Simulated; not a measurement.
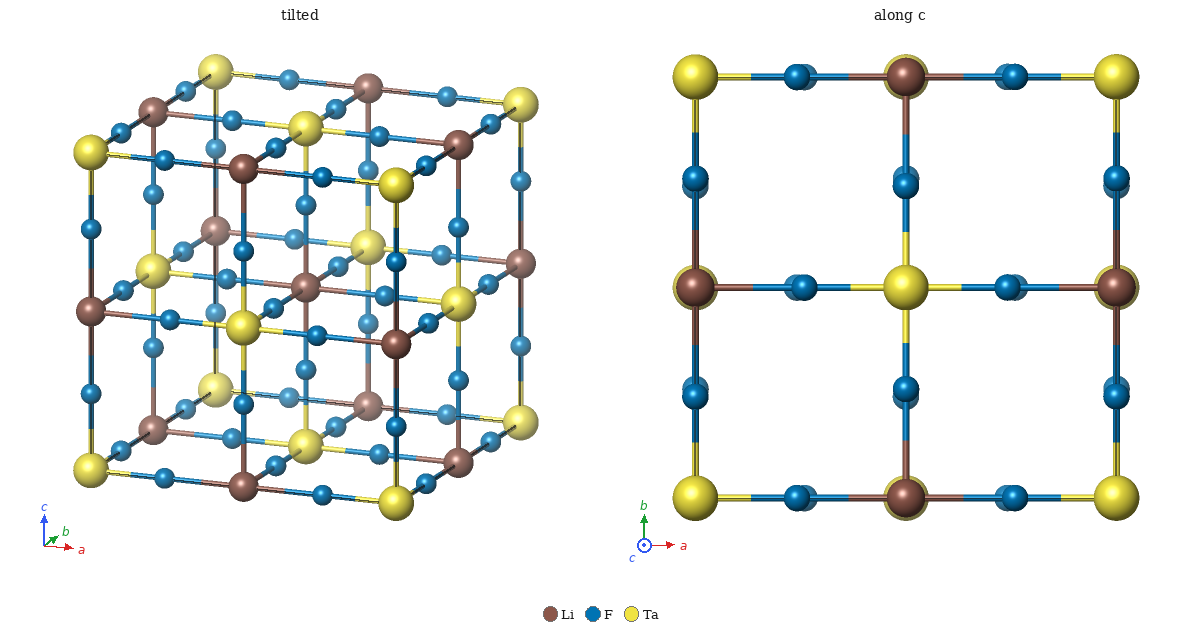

View slightly off an axis and along the c axis, drawn as a ball-and-stick model. The drawn cell (a repeat of the simulation cell) is drawn as a box.

Pairs joined by sticks: F–Li up to 2.41 Å, F–Ta up to 2.42 Å (cut-off distances).

The composition is LiTaF6.

> To which atoms is each F bonded?

One Li and one Ta in a nearly linear arrangement.

> What surrounds each Li atom?

Six F in an octahedral arrangement.

> Describe the connectivity.

With all bonds counted the structure is a three-dimensional framework. Leaving out the bonds to Li, what remains is separate TaF6 groups.

The structure was taken from a structure listed in the Materials Project. The geometry was optimised with DFT PBE, scalar-relativistic, plane waves, PAW.

Timing: the PBE cell relaxation behind this (8 atoms in its input) took 60 s on 4 threads of Arm Neoverse V2, with a peak memory of 0.54 GiB. The host was shared, and the program was a development build.
